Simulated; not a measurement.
**Molecular dynamics, with input and output: YBrO (part 2 of 2)**

YBrO (P4/nmm, 18 atoms in the cell); DFT PBE+D3(BJ), scalar-relativistic, plane waves, PAW, no spin polarisation; cutoff 420 eV, 2×2×1 k-mesh, Fermi–Dirac smearing of 0.1551 eV. The structure derives from a Materials Project entry. It belongs to a series of runs on one base structure; here: dynamics (npt_langevin) at 1800 K, volume × 1.06.

Geometry of the input (Å; fractional positions):
```
3.9162  3.9162  0.0000
3.9162  -7.8324  0.0000
0.0000  0.0000  -8.8127
Y  0.1667  0.8333  0.8698
Y  0.5000  0.5000  0.8698
Y  0.8333  0.1667  0.8698
Y  0.3333  0.1667  0.1302
Y  0.6667  0.8333  0.1302
Y  0.0000  0.5000  0.1302
Br 0.1667  0.8333  0.3212
Br 0.5000  0.5000  0.3212
Br 0.8333  0.1667  0.3212
Br 0.3333  0.1667  0.6788
Br 0.6667  0.8333  0.6788
Br 0.0000  0.5000  0.6788
O  0.0000  0.0000  0.0000
O  0.3333  0.6667  0.0000
O  0.6667  0.3333  0.0000
O  0.5000  -0.0000  0.0000
O  0.8333  0.6667  0.0000
O  0.1667  0.3333  0.0000
```

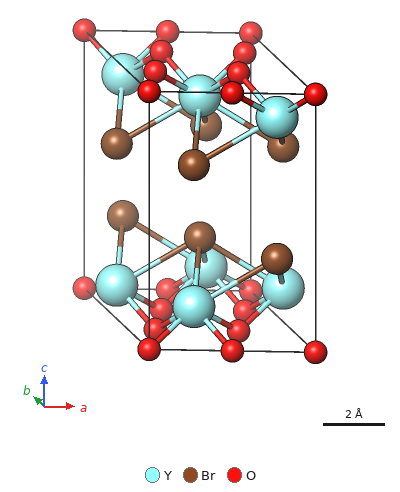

Fig. 1: The input geometry (ball-and-stick view of the cell of the calculation, seen slightly off an axis).

**Output, continued**
```
md step    29: t =   116.00 fs  T =  1626.3 K  F+E_penalty+E_count = -43234.77662875 eV  E_kin = 3.783777 eV  conserved = -43234.68067648 eV  P_inst = 1.3956 GPa  V = 408.0292 Å³  selection 1  (7 SCF iters, 3 dispersion substeps)
SCF 31 converged in 9 iterations: F = -43234.888256 eV  dr2 = 2.02e-8
md step    30: t =   120.00 fs  T =  1961.4 K  F+E_penalty+E_count = -43234.88825616 eV  E_kin = 4.563515 eV  conserved = -43234.69596757 eV  P_inst = 1.1751 GPa  V = 408.6221 Å³  selection 1  (9 SCF iters, 3 dispersion substeps)
SCF 32 converged in 8 iterations: F = -43234.951163 eV  dr2 = 3.16e-8
md step    31: t =   124.00 fs  T =  1947.1 K  F+E_penalty+E_count = -43234.95116281 eV  E_kin = 4.530345 eV  conserved = -43234.71305690 eV  P_inst = 0.8852 GPa  V = 408.9250 Å³  selection 1  (8 SCF iters, 3 dispersion substeps)
SCF 33 converged in 7 iterations: F = -43234.743405 eV  dr2 = 4.00e-8
md step    32: t =   128.00 fs  T =  1270.5 K  F+E_penalty+E_count = -43234.74340547 eV  E_kin = 2.956046 eV  conserved = -43234.68832793 eV  P_inst = 0.7126 GPa  V = 408.8130 Å³  selection 1  (7 SCF iters, 3 dispersion substeps)
SCF 34 converged in 7 iterations: F = -43234.538678 eV  dr2 = 6.52e-8
md step    33: t =   132.00 fs  T =  1090.5 K  F+E_penalty+E_count = -43234.53867808 eV  E_kin = 2.537309 eV  conserved = -43234.67100537 eV  P_inst = 0.8647 GPa  V = 408.4087 Å³  selection 1  (7 SCF iters, 3 dispersion substeps)
SCF 35 converged in 8 iterations: F = -43234.454635 eV  dr2 = 1.07e-8
md step    34: t =   136.00 fs  T =  1144.5 K  F+E_penalty+E_count = -43234.45463467 eV  E_kin = 2.662855 eV  conserved = -43234.67815006 eV  P_inst = 1.0690 GPa  V = 407.6260 Å³  selection 1  (8 SCF iters, 3 dispersion substeps)
SCF 36 converged in 8 iterations: F = -43234.343154 eV  dr2 = 1.71e-8
md step    35: t =   140.00 fs  T =  1255.0 K  F+E_penalty+E_count = -43234.34315394 eV  E_kin = 2.920010 eV  conserved = -43234.67707309 eV  P_inst = 1.4627 GPa  V = 406.4527 Å³  selection 1  (8 SCF iters, 3 dispersion substeps)
SCF 37 converged in 8 iterations: F = -43234.396902 eV  dr2 = 1.05e-8
md step    36: t =   144.00 fs  T =  1299.7 K  F+E_penalty+E_count = -43234.39690233 eV  E_kin = 3.023939 eV  conserved = -43234.68306169 eV  P_inst = 1.5850 GPa  V = 405.0509 Å³  selection 1  (8 SCF iters, 3 dispersion substeps)
SCF 38 converged in 8 iterations: F = -43234.569047 eV  dr2 = 2.02e-8
md step    37: t =   148.00 fs  T =  1534.0 K  F+E_penalty+E_count = -43234.56904682 eV  E_kin = 3.569126 eV  conserved = -43234.68345947 eV  P_inst = 1.5947 GPa  V = 403.4776 Å³  selection 1  (8 SCF iters, 3 dispersion substeps)
SCF 39 converged in 7 iterations: F = -43234.750325 eV  dr2 = 7.39e-8
md step    38: t =   152.00 fs  T =  1423.4 K  F+E_penalty+E_count = -43234.75032516 eV  E_kin = 3.311682 eV  conserved = -43234.67879182 eV  P_inst = 1.1840 GPa  V = 402.2065 Å³  selection 1  (7 SCF iters, 3 dispersion substeps)
SCF 40 converged in 7 iterations: F = -43234.948205 eV  dr2 = 5.65e-8
md step    39: t =   156.00 fs  T =  1432.9 K  F+E_penalty+E_count = -43234.94820457 eV  E_kin = 3.333971 eV  conserved = -43234.67933172 eV  P_inst = 0.6535 GPa  V = 401.3021 Å³  selection 1  (7 SCF iters, 3 dispersion substeps)
SCF 41 converged in 8 iterations: F = -43235.101806 eV  dr2 = 3.56e-8
md step    40: t =   160.00 fs  T =  1437.0 K  F+E_penalty+E_count = -43235.10180580 eV  E_kin = 3.343421 eV  conserved = -43234.67903400 eV  P_inst = 0.0387 GPa  V = 400.7495 Å³  selection 1  (8 SCF iters, 3 dispersion substeps)
SCF 42 converged in 7 iterations: F = -43235.134960 eV  dr2 = 4.16e-8
md step    41: t =   164.00 fs  T =  1475.4 K  F+E_penalty+E_count = -43235.13495954 eV  E_kin = 3.432686 eV  conserved = -43234.68125866 eV  P_inst = -0.4451 GPa  V = 400.4816 Å³  selection 1  (7 SCF iters, 3 dispersion substeps)
SCF 43 converged in 7 iterations: F = -43235.051710 eV  dr2 = 3.97e-8
md step    42: t =   168.00 fs  T =  1319.0 K  F+E_penalty+E_count = -43235.05171028 eV  E_kin = 3.068916 eV  conserved = -43234.68426502 eV  P_inst = -0.6747 GPa  V = 400.0078 Å³  selection 1  (7 SCF iters, 3 dispersion substeps)
SCF 44 converged in 8 iterations: F = -43234.909224 eV  dr2 = 1.05e-8
md step    43: t =   172.00 fs  T =  1355.8 K  F+E_penalty+E_count = -43234.90922382 eV  E_kin = 3.154419 eV  conserved = -43234.68745456 eV  P_inst = -0.4676 GPa  V = 399.6078 Å³  selection 1  (8 SCF iters, 3 dispersion substeps)
SCF 45 converged in 7 iterations: F = -43234.775950 eV  dr2 = 5.80e-8
md step    44: t =   176.00 fs  T =  1246.1 K  F+E_penalty+E_count = -43234.77595006 eV  E_kin = 2.899189 eV  conserved = -43234.68329811 eV  P_inst = -0.2958 GPa  V = 399.3175 Å³  selection 1  (7 SCF iters, 3 dispersion substeps)
SCF 46 converged in 7 iterations: F = -43234.679382 eV  dr2 = 5.03e-8
md step    45: t =   180.00 fs  T =  1319.0 K  F+E_penalty+E_count = -43234.67938217 eV  E_kin = 3.068936 eV  conserved = -43234.67257751 eV  P_inst = -0.0514 GPa  V = 399.0226 Å³  selection 1  (7 SCF iters, 3 dispersion substeps)
SCF 47 converged in 7 iterations: F = -43234.713891 eV  dr2 = 5.43e-8
md step    46: t =   184.00 fs  T =  1201.4 K  F+E_penalty+E_count = -43234.71389113 eV  E_kin = 2.795172 eV  conserved = -43234.66889386 eV  P_inst = -0.1887 GPa  V = 398.9951 Å³  selection 1  (7 SCF iters, 3 dispersion substeps)
SCF 48 converged in 7 iterations: F = -43234.863857 eV  dr2 = 7.99e-8
md step    47: t =   188.00 fs  T =  1503.1 K  F+E_penalty+E_count = -43234.86385671 eV  E_kin = 3.497198 eV  conserved = -43234.69288038 eV  P_inst = -0.4305 GPa  V = 399.3655 Å³  selection 1  (7 SCF iters, 3 dispersion substeps)
SCF 49 converged in 8 iterations: F = -43234.883441 eV  dr2 = 2.81e-8
md step    48: t =   192.00 fs  T =  1738.8 K  F+E_penalty+E_count = -43234.88344069 eV  E_kin = 4.045581 eV  conserved = -43234.69836733 eV  P_inst = -0.5510 GPa  V = 399.8695 Å³  selection 1  (8 SCF iters, 3 dispersion substeps)
SCF 50 converged in 8 iterations: F = -43234.717425 eV  dr2 = 1.49e-8
md step    49: t =   196.00 fs  T =  1740.5 K  F+E_penalty+E_count = -43234.71742491 eV  E_kin = 4.049564 eV  conserved = -43234.70134418 eV  P_inst = -0.5633 GPa  V = 400.0550 Å³  selection 1  (8 SCF iters, 3 dispersion substeps)
SCF 51 converged in 8 iterations: F = -43234.407609 eV  dr2 = 6.54e-8
md step    50: t =   200.00 fs  T =  1468.0 K  F+E_penalty+E_count = -43234.40760854 eV  E_kin = 3.415573 eV  conserved = -43234.68778204 eV  P_inst = -0.6549 GPa  V = 400.2237 Å³  selection 1  (8 SCF iters, 3 dispersion substeps)
SCF 52 converged in 7 iterations: F = -43234.143419 eV  dr2 = 9.34e-8
md step    51: t =   204.00 fs  T =  1763.1 K  F+E_penalty+E_count = -43234.14341922 eV  E_kin = 4.102062 eV  conserved = -43234.67217583 eV  P_inst = -0.3098 GPa  V = 400.4895 Å³  selection 1  (7 SCF iters, 3 dispersion substeps)
SCF 53 converged in 9 iterations: F = -43234.154704 eV  dr2 = 6.25e-9
md step    52: t =   208.00 fs  T =  1569.7 K  F+E_penalty+E_count = -43234.15470419 eV  E_kin = 3.652153 eV  conserved = -43234.67435863 eV  P_inst = -0.5076 GPa  V = 400.4774 Å³  selection 1  (9 SCF iters, 3 dispersion substeps)
SCF 54 converged in 8 iterations: F = -43234.396047 eV  dr2 = 3.12e-8
md step    53: t =   212.00 fs  T =  2026.5 K  F+E_penalty+E_count = -43234.39604699 eV  E_kin = 4.714901 eV  conserved = -43234.72142129 eV  P_inst = -0.4703 GPa  V = 400.1932 Å³  selection 1  (8 SCF iters, 3 dispersion substeps)
SCF 55 converged in 8 iterations: F = -43234.539240 eV  dr2 = 1.87e-8
md step    54: t =   216.00 fs  T =  2036.3 K  F+E_penalty+E_count = -43234.53924012 eV  E_kin = 4.737737 eV  conserved = -43234.73511703 eV  P_inst = -0.5681 GPa  V = 399.8676 Å³  selection 1  (8 SCF iters, 3 dispersion substeps)
SCF 56 converged in 7 iterations: F = -43234.475217 eV  dr2 = 8.36e-8
md step    55: t =   220.00 fs  T =  2184.4 K  F+E_penalty+E_count = -43234.47521716 eV  E_kin = 5.082393 eV  conserved = -43234.71264619 eV  P_inst = -0.3533 GPa  V = 399.6202 Å³  selection 1  (7 SCF iters, 3 dispersion substeps)
SCF 57 converged in 8 iterations: F = -43234.268306 eV  dr2 = 1.71e-8
md step    56: t =   224.00 fs  T =  1958.6 K  F+E_penalty+E_count = -43234.26830625 eV  E_kin = 4.556987 eV  conserved = -43234.68726473 eV  P_inst = -0.0763 GPa  V = 399.6090 Å³  selection 1  (8 SCF iters, 3 dispersion substeps)
SCF 58 converged in 8 iterations: F = -43233.948845 eV  dr2 = 1.17e-8
md step    57: t =   228.00 fs  T =  2181.4 K  F+E_penalty+E_count = -43233.94884534 eV  E_kin = 5.075514 eV  conserved = -43234.69683907 eV  P_inst = 0.5057 GPa  V = 400.0567 Å³  selection 1  (8 SCF iters, 3 dispersion substeps)
SCF 59 converged in 7 iterations: F = -43233.515532 eV  dr2 = 6.97e-8
md step    58: t =   232.00 fs  T =  2600.3 K  F+E_penalty+E_count = -43233.51553183 eV  E_kin = 6.050081 eV  conserved = -43234.68804275 eV  P_inst = 1.0914 GPa  V = 400.6799 Å³  selection 1  (7 SCF iters, 3 dispersion substeps)
SCF 60 converged in 8 iterations: F = -43233.425356 eV  dr2 = 2.70e-8
md step    59: t =   236.00 fs  T =  2562.8 K  F+E_penalty+E_count = -43233.42535648 eV  E_kin = 5.962786 eV  conserved = -43234.69169304 eV  P_inst = 1.1646 GPa  V = 401.0886 Å³  selection 1  (8 SCF iters, 3 dispersion substeps)
SCF 61 converged in 9 iterations: F = -43233.661248 eV  dr2 = 6.69e-8
md step    60: t =   240.00 fs  T =  1868.4 K  F+E_penalty+E_count = -43233.66124758 eV  E_kin = 4.347175 eV  conserved = -43234.69089218 eV  P_inst = 0.6282 GPa  V = 401.2708 Å³  selection 1  (9 SCF iters, 3 dispersion substeps)
SCF 62 converged in 8 iterations: F = -43233.848008 eV  dr2 = 8.13e-9
md step    61: t =   244.00 fs  T =  1398.2 K  F+E_penalty+E_count = -43233.84800787 eV  E_kin = 3.253172 eV  conserved = -43234.67502569 eV  P_inst = 0.3293 GPa  V = 401.0450 Å³  selection 1  (8 SCF iters, 3 dispersion substeps)
SCF 63 converged in 8 iterations: F = -43234.041256 eV  dr2 = 4.00e-8
md step    62: t =   248.00 fs  T =  2180.7 K  F+E_penalty+E_count = -43234.04125567 eV  E_kin = 5.073845 eV  conserved = -43234.68592282 eV  P_inst = 0.8839 GPa  V = 400.3530 Å³  selection 1  (8 SCF iters, 3 dispersion substeps)
SCF 64 converged in 7 iterations: F = -43234.182173 eV  dr2 = 9.84e-8
md step    63: t =   252.00 fs  T =  1884.6 K  F+E_penalty+E_count = -43234.18217344 eV  E_kin = 4.384916 eV  conserved = -43234.68207560 eV  P_inst = 0.6647 GPa  V = 399.7238 Å³  selection 1  (7 SCF iters, 3 dispersion substeps)
SCF 65 converged in 7 iterations: F = -43234.272319 eV  dr2 = 8.97e-8
md step    64: t =   256.00 fs  T =  1712.1 K  F+E_penalty+E_count = -43234.27231939 eV  E_kin = 3.983594 eV  conserved = -43234.69139748 eV  P_inst = 0.2139 GPa  V = 399.5854 Å³  selection 1  (7 SCF iters, 3 dispersion substeps)
SCF 66 converged in 7 iterations: F = -43234.455965 eV  dr2 = 7.92e-8
md step    65: t =   260.00 fs  T =  2048.0 K  F+E_penalty+E_count = -43234.45596456 eV  E_kin = 4.765020 eV  conserved = -43234.68848682 eV  P_inst = -0.2173 GPa  V = 399.6237 Å³  selection 1  (7 SCF iters, 3 dispersion substeps)
SCF 67 converged in 8 iterations: F = -43234.683267 eV  dr2 = 3.61e-8
md step    66: t =   264.00 fs  T =  1923.7 K  F+E_penalty+E_count = -43234.68326718 eV  E_kin = 4.475834 eV  conserved = -43234.68932300 eV  P_inst = -0.9642 GPa  V = 399.6996 Å³  selection 1  (8 SCF iters, 3 dispersion substeps)
SCF 68 converged in 7 iterations: F = -43234.694545 eV  dr2 = 5.94e-8
md step    67: t =   268.00 fs  T =  1992.1 K  F+E_penalty+E_count = -43234.69454532 eV  E_kin = 4.634932 eV  conserved = -43234.69034157 eV  P_inst = -1.2871 GPa  V = 399.9612 Å³  selection 1  (7 SCF iters, 3 dispersion substeps)
SCF 69 converged in 7 iterations: F = -43234.686464 eV  dr2 = 9.53e-8
md step    68: t =   272.00 fs  T =  2004.2 K  F+E_penalty+E_count = -43234.68646408 eV  E_kin = 4.663227 eV  conserved = -43234.68672691 eV  P_inst = -1.5339 GPa  V = 400.2745 Å³  selection 1  (7 SCF iters, 3 dispersion substeps)
Crystal: 18 atoms, lattice volume = 400.801 Å³
iter 1 solved again at ethr=3.24e-5 eV; its pass at ethr=3.10e-3 eV (dr2=4.66e-2 eV) is discarded
SCF iter   1: F=—  HF=-43234.736006 eV  |F-HF|=—  |Δ(HF+E_count)|=         —  Δρ=3.65e-3  dr2=4.79e-2  ethr=3.24e-5  ⟨swp⟩=2.5  Hψ=1126  notcnv=0
preconditioner: auto → Resta (q_TF=auto, 2.300 Å⁻¹)  ε∞=4.2  [insulator: Δε(μ)=3.543 eV  Ē_g=10.224 eV  σ=0.155 eV  W_gap=1.00  n_scr=78 (ndim 8)  ℏωp=18.2 eV  f_vac=0.059  D(μ)=0.00/eV (n_scr^D=0)  ε∞_Penn≈4.2]
SCF iter   2: F=—  HF=-43234.728352 eV  |F-HF|=—  |Δ(HF+E_count)|=   7.65e-3  Δρ=1.95e-3  dr2=1.32e-2  ethr=3.24e-5  ⟨swp⟩=2.0  Hψ=307  notcnv=0
SCF iter   3: F=—  HF=-43234.727496 eV  |F-HF|=—  |Δ(HF+E_count)|=   8.56e-4  Δρ=1.19e-3  dr2=4.85e-3  ethr=9.16e-6  ⟨swp⟩=2.0  Hψ=278  notcnv=0
SCF iter   4: F=—  HF=-43234.726581 eV  |F-HF|=—  |Δ(HF+E_count)|=   9.15e-4  Δρ=2.09e-4  dr2=1.71e-4  ethr=3.37e-6  ⟨swp⟩=2.0  Hψ=278  notcnv=0
SCF iter   5: F=—  HF=-43234.726640 eV  |F-HF|=—  |Δ(HF+E_count)|=   5.85e-5  Δρ=7.39e-5  dr2=2.16e-5  ethr=1.19e-7  ⟨swp⟩=2.0  Hψ=288  notcnv=0
SCF iter   6: F=—  HF=-43234.726634 eV  |F-HF|=—  |Δ(HF+E_count)|=   5.53e-6  Δρ=4.32e-5  dr2=7.18e-6  ethr=1.50e-8  ⟨swp⟩=2.0  Hψ=280  notcnv=0
SCF iter   7: F=—  HF=-43234.726635 eV  |F-HF|=—  |Δ(HF+E_count)|=   6.80e-7  Δρ=1.22e-5  dr2=7.09e-7  ethr=4.99e-9  ⟨swp⟩=2.0  Hψ=268  notcnv=0
SCF iter   8: F=—  HF=-43234.726635 eV  |F-HF|=—  |Δ(HF+E_count)|=   3.87e-7  Δρ=7.70e-6  dr2=2.24e-7  ethr=4.93e-10  ⟨swp⟩=2.0  Hψ=280  notcnv=0
SCF iter   9: F=-43234.726635 eV  HF=-43234.726635 eV  |F-HF|=8.31e-9  |Δ(HF+E_count)|=   3.11e-9  Δρ=1.41e-6  dr2=1.10e-8  ethr=6.94e-11  ⟨swp⟩=5.0  Hψ=573  notcnv=0
SCF 70 converged in 9 iterations: F = -43234.726635 eV  dr2 = 1.10e-8
md step    69: t =   276.00 fs  T =  1912.8 K  F+E_penalty+E_count = -43234.72663506 eV  E_kin = 4.450482 eV  conserved = -43234.67735349 eV  P_inst = -1.8588 GPa  V = 400.8013 Å³  selection 1  (9 SCF iters, 3 dispersion substeps)
Basis set: ecut = 420 eV, 7883 PW (Γ), exchange–correlation on 80×120×120 points (8 copies of the dense FFT grid, shifted against one another)
Initial wavefunctions: pseudopotential atomic-orbital guess (no wavefunctions were taken with the density)
iter 1 solved again at ethr=4.73e-7 eV; its pass at ethr=3.10e-3 eV (dr2=6.81e-4 eV) is discarded
SCF iter   1: F=—  HF=-43234.727404 eV  |F-HF|=—  |Δ(HF+E_count)|=         —  Δρ=8.43e-6  dr2=4.79e-8  ethr=4.73e-7  ⟨swp⟩=4.0  Hψ=1377  notcnv=0
eigensolver tolerance schedule: the retry pair's looser diagonalisation over-reported the residual by 14221.03 of it (diagonalisation noise at an unbounded share of the residual, at the tolerance the schedule requests for it); recorded, not acted on — ethr = c·dr2/N_el stays at c = 1.0e-1
preconditioner: auto → Resta (q_TF=auto, 2.300 Å⁻¹)  ε∞=4.2  [insulator: Δε(μ)=3.557 eV  Ē_g=10.224 eV  σ=0.155 eV  W_gap=1.00  n_scr=78 (ndim 8)  ℏωp=18.2 eV  f_vac=0.059  D(μ)=0.00/eV (n_scr^D=0)  ε∞_Penn≈4.2]
SCF iter   2: F=—  HF=-43234.727128 eV  |F-HF|=—  |Δ(HF+E_count)|=   2.76e-4  Δρ=4.46e-6  dr2=2.11e-8  ethr=3.32e-11  ⟨swp⟩=6.5  Hψ=773  notcnv=0
SCF iter   3: F=-43234.727128 eV  HF=-43234.727128 eV  |F-HF|=2.28e-8  |Δ(HF+E_count)|=   6.94e-8  Δρ=2.23e-6  dr2=5.39e-9  ethr=1.47e-11  ⟨swp⟩=2.0  Hψ=529  notcnv=0
SCF 71 converged in 3 iterations: F = -43234.727128 eV  dr2 = 5.39e-9
SCF converged after 3 iterations
Free energy (F): -43234.727128 eV
Harris-Foulkes:  -43234.727128 eV  (|F-HF|=2.28e-8)
Internal energy: -43234.727043 eV  (E = F + TS)
E sigma→0 (E₀):  -43234.727085 eV
Entropy (-TS):   -0.000085 eV (-0.005 meV/atom)
Fermi energy:    7.742420 eV
--- Per-component energies (eV) ---
  E_band       = -933.318958
  E_kinetic    = 3683.300222
  E_local      = -11912.859189  (includes V_loc(G=0)·N_el)
  E_nonlocal   = 1006.499761
  E_hartree    = 4642.025550
  E_xc         = -3078.496655
  E_vxc        = -2392.270914  (∫ρ·V_xc dr)
  E_paw        = -31379.557298  (= ΣΔE_a)
  E_vpaw       = -602.052235  (= ΣTr[D̂ρ^β])
  E_aug_tail   = 0.014717  (compensation charges beyond the density's cutoff)
  E_ewald      = -6191.429802
  E_disp       = -4.224349  (pairwise vdW)
  E_smearing   = -0.000085  (= −TS)
  E_closure    = -0.000000  (closes the sum)
  Σ components = -43234.727128   (vs F -43234.727128, Δ=0.00e0)
--- Forces (eV/Å), atoms counted from 1 ---
  atom   1  Y      1.04761083    -0.81270960    -0.09976069
  atom   2  Y      1.33946924     1.20906754     0.09358467
  atom   3  Y     -0.57772496     1.22112851    -0.58156188
  atom   4  Y     -0.53219575     1.16823875     1.45683337
  atom   5  Y      0.94735430    -0.65075663     1.05455277
  atom   6  Y     -0.70188969    -0.37879102    -0.21909891
  atom   7  Br     0.72513007    -1.34694890     0.87860669
  atom   8  Br    -1.18022690     1.46435716     0.67076130
  atom   9  Br     0.11032171     0.20473073     0.33664669
  atom  10  Br     0.33726028    -0.09987178     0.54087730
  atom  11  Br     0.42233459    -0.33876307     0.05131823
  atom  12  Br    -0.01440701     0.50841474    -1.18438673
  atom  13  O     -2.15598334     0.96222929    -0.72257881
  atom  14  O      0.41406974     0.46360565    -0.67246580
  atom  15  O     -1.23645234    -1.25229285     0.04810847
  atom  16  O     -0.04951259    -0.07986550     0.24445672
  atom  17  O     -0.91534807    -0.97885595    -1.25028715
  atom  18  O      2.02017403    -1.26291661    -0.64554988
  max |Σ_I F_I| component: 5.64e-5 eV/Å
--- Stress (GPa, compression-positive) ---
       -2.620041      -0.074932       1.963937
       -0.074932      -2.383080       0.422326
        1.963937       0.422326      -4.133174
  P = ⅓ Tr σ = -3.0454 GPa (-30.454 kbar)
--- MD trajectory: 69 steps, t = 0.0 → 276.0 fs ---
  final state: T = 1912.8 K   F+E_penalty+E_count = -43234.72663506 eV   E_kin = 4.450482 eV
  conserved energy: peak-to-peak 8.166e-2 eV (4.537e-3 eV/atom) over 276.0 fs
  cell: V = 400.8013 Å³ at the end; means of 70 rows, the approach among them: V = 403.6605 Å³, P_inst = 0.2095 GPa
  mean static stress (GPa): xx -1.1297  yy -0.5406  zz -0.7722  yz 0.7421  xz 0.3419  xy -0.1157
  the result is of one more SCF, on plane waves selected at the last cell: its energy does not rank with the rows'
```

Time and hardware: the PBE+D3(BJ) dynamics run behind this (18 atoms in its input) took 88 s (wall time) on 4 threads (processor not recorded). Launch command: `dft run input.yaml --threads 4 --pin off --max-ram 5120MiB --backend cpu --events-out ev --progress --plain --runs-dir out`. The program was a development build.
